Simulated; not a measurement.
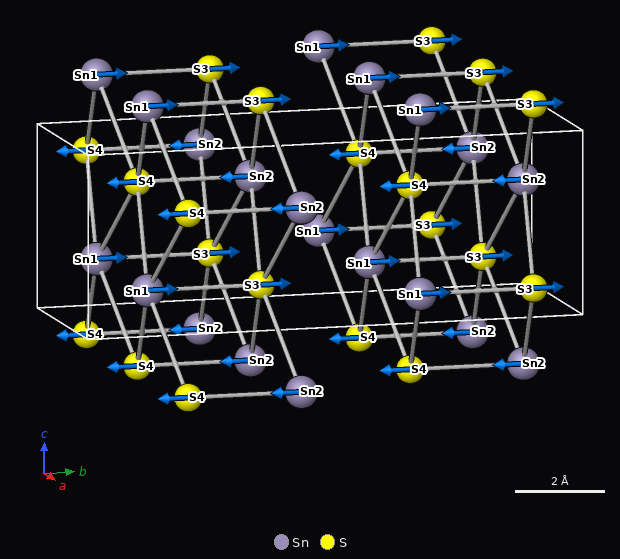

A relaxation of crystalline SnS (built on the SnS-type type). The starting structure is drawn; blue arrows show the displacements (the part carried along by the change of the cell is left out), 20 times their true length.

The picture is a ball-and-stick view of the conventional cell (2 times the calculation's cell), seen slightly off an axis. Lengths and directions refer to the drawn axes.

These are results of DFT PBEsol, scalar-relativistic, plane waves, PAW, not measurements. (plane-wave cutoff 420 eV; k-point mesh 8 × 8 × 8; occupations gaussian; smearing width 0.05 eV; no spin polarisation; cell and atoms relaxed; force threshold 0.01 eV/Å; at most 60 steps)

> Describe the change and its energy.

The energy falls by 50.1 meV per atom in 6 accepted moves (7 points after the start). The largest force component goes from 0.61 to 0.0018 eV/Å. The pressure goes from −5.39 to 0.00 GPa. At 1 point the geometry stayed and the basis and grid were re-selected for the new cell (energy shift of 0.4 meV per atom at most each time). The largest moves relative to the cell, 0.037 Å, are those of Sn1, Sn2, S3 and S4. S3 goes along +b. By element the largest moves are S 0.037 Å, Sn 0.037 Å. Cell: a 4.183 → 4.039 Å (−3.4 %), b 11.576 → 11.301 Å (−2.4 %), c 4.212 → 4.039 Å (−4.1 %). Volume −9.6 %. Near-neighbour distances that change, for instance: Sn1–S4 2.990 → 2.869 Å, Sn1–S3 2.651 → 2.588 Å. Among the angles between lasting bonds that change: Sn1–S4–Sn1 166.2° → 169.0°, S4–Sn1–S4 166.2° → 169.0°. The space group stays Cmcm (No. 63).

Timing: the PBEsol cell relaxation behind this (4 atoms in its input) took 33 s (wall time) on 4 threads of Arm Neoverse V1, with a peak memory of 0.57 GiB. The command was `dft run input.yaml --threads 4 --pin off --max-ram 7168MiB --backend cpu --events-out ev --progress --plain --runs-dir out`. The host was shared with other jobs. The program was a development build.
